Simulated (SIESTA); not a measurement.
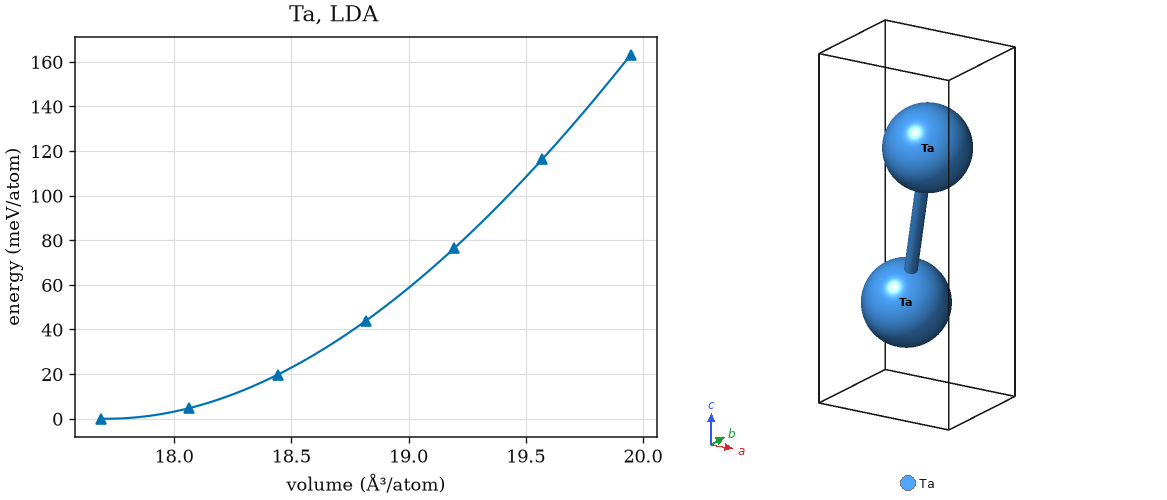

The plot gives the computed energy against volume for Ta, space group P6_3/mmc (No. 194). The conventional cell is drawn beside the plot.

The given structure:
```xyz
2
Lattice="2.9004 0.0000 0.0000 -1.4502 2.5118 0.0000 0.0000 0.0000 5.1663" Properties=species:S:1:pos:R:3 pbc="T T T"
Ta    0.0000    1.6745    1.2916
Ta    1.4502    0.8373    3.8747
```

Computed with SIESTA 5.4.2: DFT in numerical atomic orbitals with pseudopotentials, no spin polarisation; energies at scaled volumes of the given cell, shape and fractions fixed, counted from the fit's minimum, third-order Birch-Murnaghan fit. Level: LDA.

| setting | value |
| --- | --- |
| k mesh | 11×11×5 |
| occupations | Fermi–Dirac |
| smearing width | 0.05 eV |
| potentials | PseudoDojo 0.4 standard, converted to PSML, two zetas on semicore shells |
| program settings | basis DZP, mesh cutoff 800 Ry |

This calculation gives: equilibrium volume 17.71 Å³/atom and bulk modulus 225 GPa.

Now the level changes from LDA to PBEsol. Predict the effect.

The equilibrium volume rises from 17.71 to 18.21 Å³/atom (+2.8 %) and the bulk modulus falls from 225 to 214 GPa (−4.9 %).

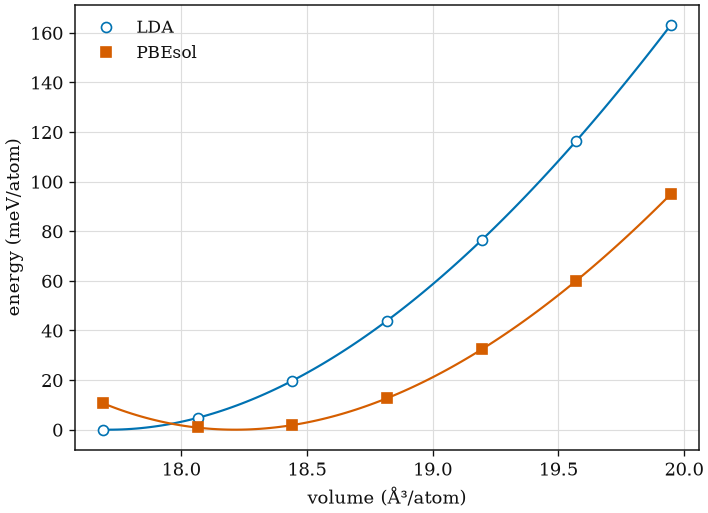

The two results together.

For LDA, limits of the calculation: the fit and the printed pressures may not fully agree, or the minimum may lie near the end of the range; mulliken charges of long orbitals; short basis over semicore shells; the atomic fractions, and in a volume scan the shape, are frozen while scaling, which makes layered, chain and framework solids too stiff.

For PBEsol, limits of the calculation: mulliken charges of long orbitals; short basis over semicore shells; the atomic fractions, and in a volume scan the shape, are frozen while scaling, which makes layered, chain and framework solids too stiff.

V0 and the bulk modulus come from third-order Birch–Murnaghan fits.

Wall-clock times with 2 atoms in the input: LDA single point (7 runs), 58 to 69 s each; PBEsol single point (7 runs), 60 to 72 s each; LDA equation of state, 7.4 min; PBEsol equation of state, 7.6 min. They ran on one thread of Arm Neoverse V1. This isn't a like-for-like benchmark. The hosts were shared with other jobs.
